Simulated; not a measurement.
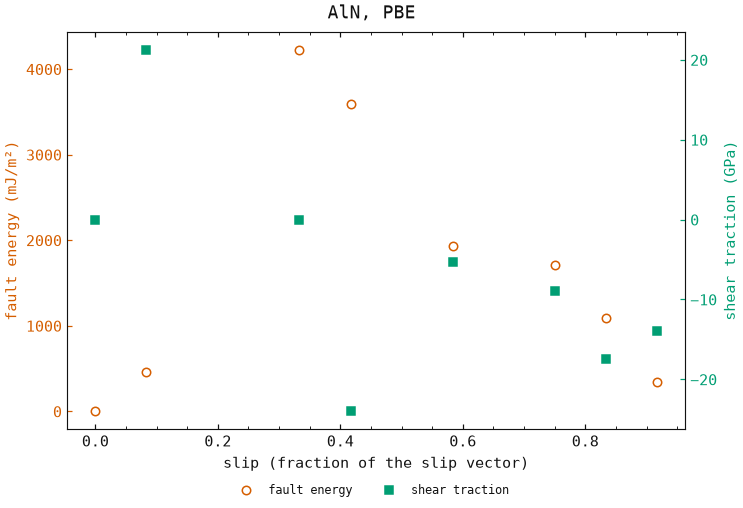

The figure shows the fault energy and shear traction against slip for AlN, space group F-43m (No. 216).

Structure:
```
CELL_PARAMETERS angstrom
2.18399 -2.18399 0.00000
2.18399 0.00000 -2.18399
8.73597 8.73597 8.73597
ATOMIC_POSITIONS crystal
Al 0.66667 0.66667 0.06247
Al 0.00000 0.00000 0.89580
Al 0.33333 0.33333 0.22913
Al 0.66667 0.66667 0.56247
Al 0.00000 0.00000 0.39580
Al 0.33333 0.33333 0.72913
N 0.66667 0.66667 0.43747
N 0.00000 0.00000 0.27080
N 0.33333 0.33333 0.60413
N 0.66667 0.66667 0.93747
N 0.00000 0.00000 0.77080
N 0.33333 0.33333 0.10413
```

Calculation: rigid slide of a crystal across a plane by tilting cell vector c, one fault a cell, unrelaxed, by plane-wave density functional theory with PAW datasets, free energies less that of the undisturbed cell; scalar-relativistic. Level: PBE, no spin polarisation.

| setting | value |
| --- | --- |
| wave cutoff | 420 eV |
| k mesh | 8×8×2 |
| occupations | Gaussian |
| smearing width | 0.05 eV |
| k shift | (0, 0, 0) (mesh steps) |
| start | as given |
| height of the cut | 0 (fraction of cell vector c) |
| slip vector | (1, 1) (multiples of cell vectors a and b) |

The points at slip 0.1667, 0.2500, 0.5000 and 0.6667 are left out of the plot. What values does the calculation give there?

| slip (fraction of the slip vector) | fault energy (mJ/m²) | shear traction (GPa) |
| --- | --- | --- |
| 0.1667 | 1837.3 | 38.14 |
| 0.2500 | 3485.5 | 30.92 |
| 0.5000 | 2512.2 | −20.59 |
| 0.6667 | 1879.5 | 0.00 |

Limits of the calculation: reference crystal is not relaxed.

Timing: 12 of the runs behind this (PBE single point; inputs of 12 atoms) took 2.5 to 9.2 s of wall time each (median 6.9 s), on 2 threads of Intel Xeon Platinum 8259CL (Skylake/Cascade Lake) or Intel Xeon Platinum 8488C (Sapphire Rapids). Launch command: `dft run input.yaml --threads 2 --pin off --max-ram 5120MiB --backend cpu --events-out ev --progress --plain --runs-dir out`. The hosts were shared, and the program was a development build.
